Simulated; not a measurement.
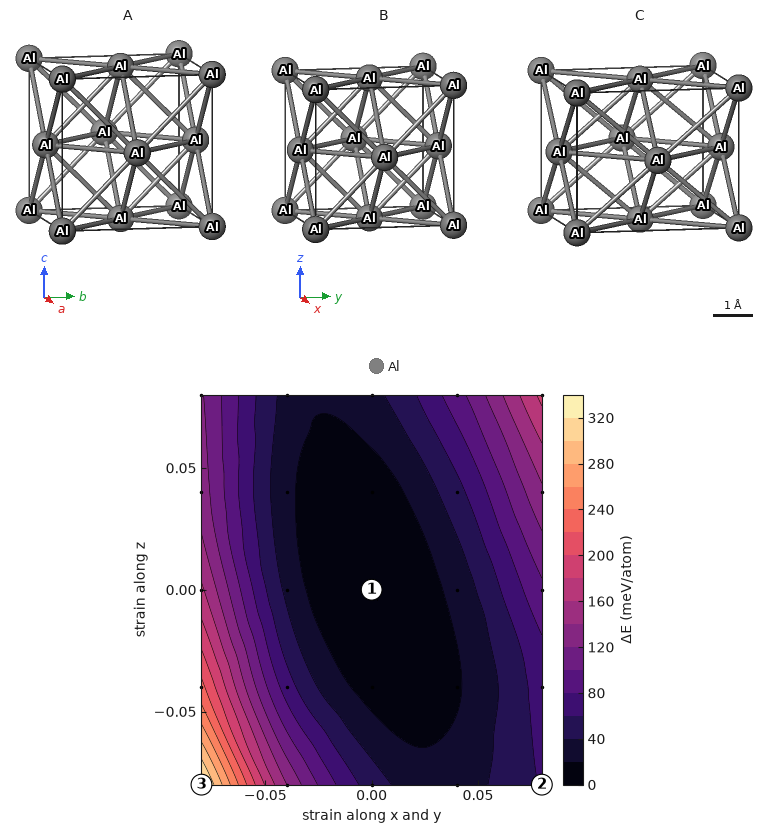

Energy scan for solid Al (Fm-3m), in which the cell is strained equally along x and y and separately along z, with the atoms kept at their fractional coordinates. x, y and z are the Cartesian axes of the input. The map is interpolated between the computed points (dots). The frames are shuffled; each belongs to one numbered point. The picture is a ball-and-stick view of the conventional cell (4 times the calculation's cell), seen slightly off an axis. Lengths and directions refer to the drawn axes.

The calculation used an electronic-structure code, DFT PBE+D3(BJ), scalar-relativistic, plane waves, PAW. (plane-wave cutoff 420 eV; k-point mesh 26 × 26 × 26; occupations gaussian; smearing width 0.15 eV; no spin polarisation). Energies (free energies at the smearing named) are counted from the relaxed crystal.

Q: Which frame belongs to which numbered point?

A: Point 1 is frame A, at (0.000, 0.000) and 0 meV/atom; 2 is frame C, at (0.080, −0.080) and 62 meV/atom; 3 is frame B, at (−0.080, −0.080) and 329 meV/atom. In pairs of (strain along x and y; strain along z): the lowest computed point lies at (0.000, 0.000) (0 meV/atom), the highest at (−0.080, −0.080) (329 meV/atom). The valley is tilted: raising the in-plane strain is made harder by raising the strain along z. Over the ranges scanned the energy rises more along the first axis, the in-plane strain. The pressure runs from −11.6 GPa at (0.080, 0.080) to 37.6 GPa at (−0.080, −0.080).

Time and hardware: 25 of the runs behind this (PBE+D3(BJ) single point) needed 1.4 to 9.2 s of wall time each (median 6.2 s), on 1 to 2 threads of AMD EPYC 9R45 (Zen 5) or Intel Xeon at 2.7 GHz. Launch command of the longest: `dft run input.yaml --threads 2 --pin off --max-ram 5120MiB --backend cpu --events-out ev --progress --plain --runs-dir out`. The hosts were shared, so the times are rough. The program was a development build.
